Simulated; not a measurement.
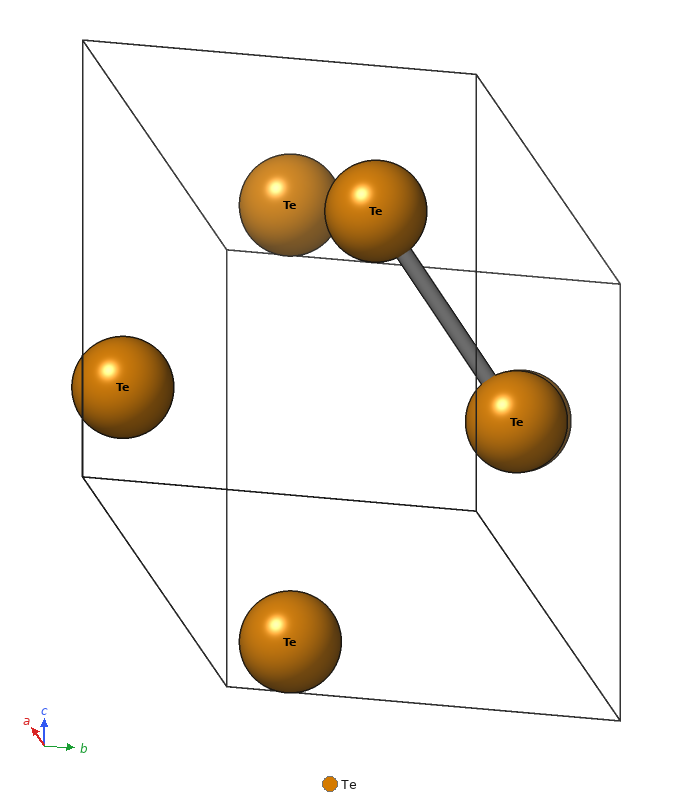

The figure gives a ball-and-stick picture of the atoms, viewed from a general direction. The edges of the simulation cell are marked.

The run was set up as follows:
```yaml
crystal:
  lattice:
    - [4.4579994587, 0.0, 0.0]
    - [-2.2289997294, 3.8607407813, 0.0]
    - [0.0, 0.0, 5.925]
  atoms:
    - { symbol: Te, position: [0.7124040056, -0.0029398503, 0.3427544303] }
    - { symbol: Te, position: [0.0, 0.745, 0.6666666667] }
    - { symbol: Te, position: [0.255, 0.255, 0.0] }
basis:
  ecutwfc: 420
kpoints:
  mp_grid: { grid: [9, 9, 6] }
hamiltonian:
  xc: pbe
scf:
  occupations: { method: gaussian, width: 0.05 }
output:
  forces: true
  stress: true
  eigenvalues: true
```
Run as:
```sh
dft run input.yaml --threads 1 --pin off --max-ram 1331MiB --backend cpu --events-out ev --progress --plain --runs-dir out
```

Electronic-structure method: DFT PBE, scalar-relativistic, plane waves, PAW. Parameters: E_cut = 420 eV, k-mesh 9×9×6, Gaussian smearing of 0.05 eV, no spin polarisation.

### What is the band gap, if any?

A semiconductor at this level, with a gap of 0.16 eV on the k-mesh (the true edges may lie between mesh points, so the gap can be somewhat smaller).

### How far is the cell from zero pressure?

The computed pressure is 1.9 GPa (compressed: it would expand).

The structure was taken from a structure as deposited in the Crystallography Open Database. The cell was then strained or its atoms displaced on purpose. It went into a calculation with the program.

Cost: the PBE single point behind this (3 atoms in its input) needed 33 s of wall time on one thread (processor not recorded). The program was a development build.
